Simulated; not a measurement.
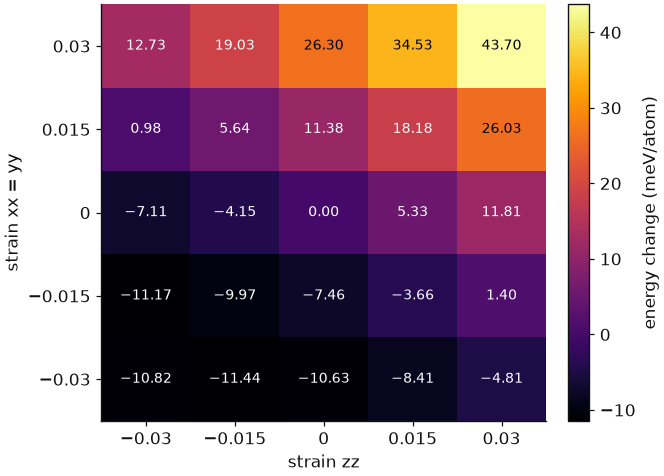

The picture above shows the map of the energy change over strain zz and strain xx = yy.

How it was computed, with an electronic-structure code: biaxial strain in the xy plane and strain along z of a crystal, fractional coordinates fixed, by plane-wave density functional theory with PAW datasets, free energies less that of the undisturbed cell, pressure positive in compression. Level: PBEsol, no spin polarisation.

For which of these solids was it computed?
A. TaF₃, Pm-3m (No. 221), 14.8 Å³/atom
B. Ca, Fm-3m (No. 225), 43.6 Å³/atom
C. Na, Im-3m (No. 229), 38.0 Å³/atom

B, Ca: energy change from −11.44 meV/atom to 43.70 meV/atom. The others give: TaF₃, energy change from −106 meV/atom to 247 meV/atom; Na, energy change from −1.81 meV/atom to 13.14 meV/atom.

For Ca, limits of the calculation: reference crystal is not relaxed.

For Na, limits of the calculation: reference crystal is not relaxed.

For TaF₃, limits of the calculation: reference crystal is not relaxed.

Cost: 75 of the runs behind this (PBEsol single point) took 1.1 to 19 s of wall time each (median 4 s), on one thread of various Arm Neoverse and Intel Xeon processors. The hosts were shared with other jobs. The program was a development build.
